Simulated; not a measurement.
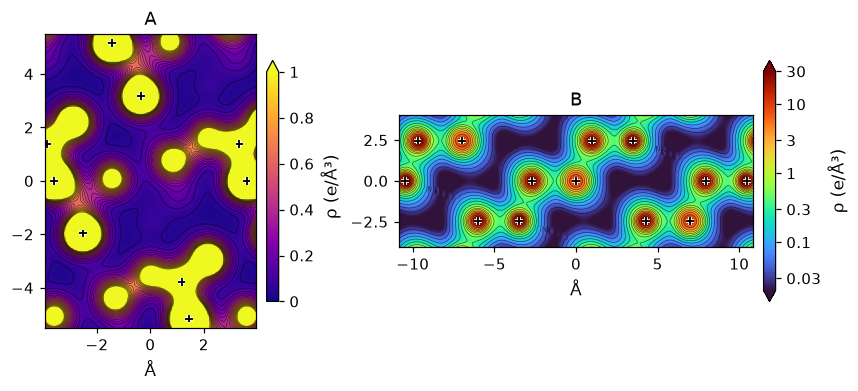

The valence pseudo-density of 2 systems, each on a plane through atoms (crosses mark nuclei in the plane).

Level of theory: Kohn-Sham DFT of a periodic cell, LDA, built-in PAW.

System 1: InGaAs2, the (110) plane of the conventional cell. Space group R3m; a structure from a database of computed crystals, not necessarily the ambient phase; computed pressure about −6 GPa in this cell.

```
In As Ga
1.0
     4.28448    0.00000    0.00000
    -2.14224    3.71047    0.00000
     0.00000    0.00000   20.97395
In As Ga
3 6 3
Direct
  0.33333 0.66667 0.29152
  0.00000 0.00000 0.62486
  0.66667 0.33333 0.95819
  0.33333 0.66667 0.16227
  0.00000 0.00000 0.49560
  0.66667 0.33333 0.82894
  0.00000 0.00000 0.00475
  0.66667 0.33333 0.33808
  0.33333 0.66667 0.67142
  0.00000 0.00000 0.12479
  0.66667 0.33333 0.45812
  0.33333 0.66667 0.79146
```

System 2: CO2, the (111) plane of the conventional cell. Space group I-42d; a structure from a database of computed crystals, not necessarily the ambient phase; not relaxed (largest force 0.6 eV/Å); computed pressure about −14 GPa in this cell.

```xyz
12
Lattice="3.9495 0.0000 0.0000 0.0000 3.9495 0.0000 0.0000 0.0000 6.0281" Properties=species:S:1:pos:R:3 pbc="T T T"
O     1.3223    0.9874    3.7676
O     3.2970    2.9621    0.7535
O     0.6524    0.9874    0.7535
O     2.6272    2.9621    3.7676
O     0.9874    2.6272    2.2605
O     2.9621    0.6524    5.2746
O     2.9621    1.3223    2.2605
O     0.9874    3.2970    5.2746
C     0.0000    0.0000    0.0000
C     1.9747    1.9747    3.0141
C     0.0000    1.9747    1.5070
C     1.9747    0.0000    4.5211
```

Match each panel to its system.

Answer. Panel A is system 2, CO2: the plane holds O and C. C–O (1.40 Å): ρ at the midpoint is about 2.1 e/Å³. Panel B is system 1, InGaAs2: the plane holds In, As and Ga. Ga–As (2.52 Å): ρ is about 0.44 e/Å³ halfway.

Wall-clock times: LDA single point (4 atoms), 11 s on 2 threads of Intel Xeon Platinum 8259CL (Skylake/Cascade Lake); LDA band structure (6 atoms), 17 s on one thread of Intel Xeon at 2.3 GHz. Launch command of the longer: `dft run input.yaml --threads 1 --pin off --max-ram 3584MiB --backend cpu --events-out ev --progress --plain --runs-dir out`. The times give a sense of scale, and aren't a controlled comparison. The hosts were shared with other jobs. The program was a development build.
